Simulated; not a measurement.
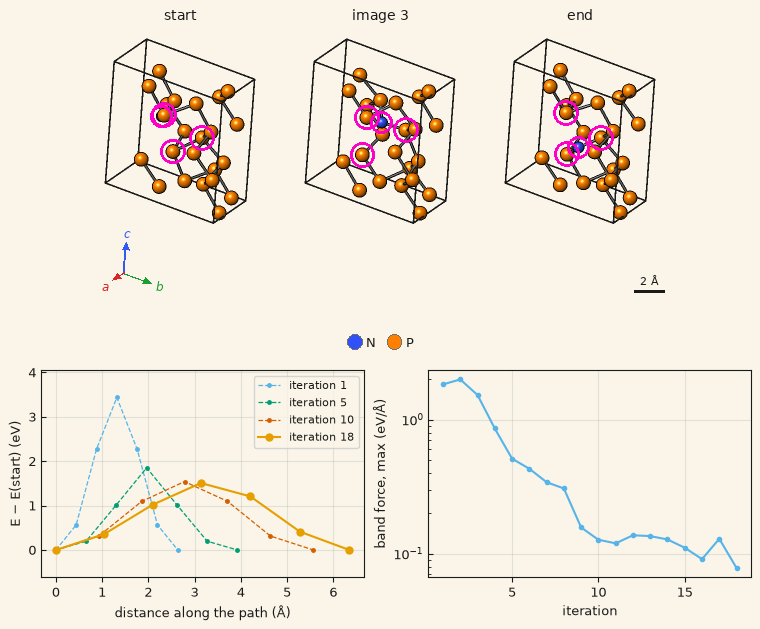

A search for the minimum-energy path of a defect cell of composition P$_{22}$N (23 atoms in the cell) by the nudged elastic band. Images are numbered from 0 (start) to 6 (end). The plot follows the band through its iterations. Style: ball-and-stick. Shown: the simulation cell (origin moved), slightly off an axis. The atoms that move most are ringed. Bonds to atoms that aren't drawn are left out.

Theory: DFT PBE+D3(BJ), scalar-relativistic, plane waves, PAW. Settings: plane-wave cutoff 420 eV; k-point mesh 4 × 4 × 4; Gaussian smearing 0.1 eV; 5 movable images; climbing image.

**Did the band converge, and can the barrier be trusted?**

The result isn't final. The run hit its time limit after 18 iterations, unconverged. The largest component of the band force went from 1.8 to 0.078 eV/Å. The barrier read from it is provisional, though the highest image hardly moved in the last two iterations. The first iteration put the highest image at 3.44 eV. The barrier is about 1.51 eV in both directions, with image 3 at the top; the ends have the same energy.

Limits of the set-up: the periodic images lie only 8.3 Å apart, so the values are limited by the cell's size.

Time and hardware: a run of the PBE+D3(BJ) path search behind this (23 atoms in its input) was stopped at its time limit after 45 min of wall time on 4 threads of Intel Xeon Platinum 8259CL (Skylake/Cascade Lake), with a peak memory of 4.1 GiB. The host was shared with other jobs. The program was a development build.
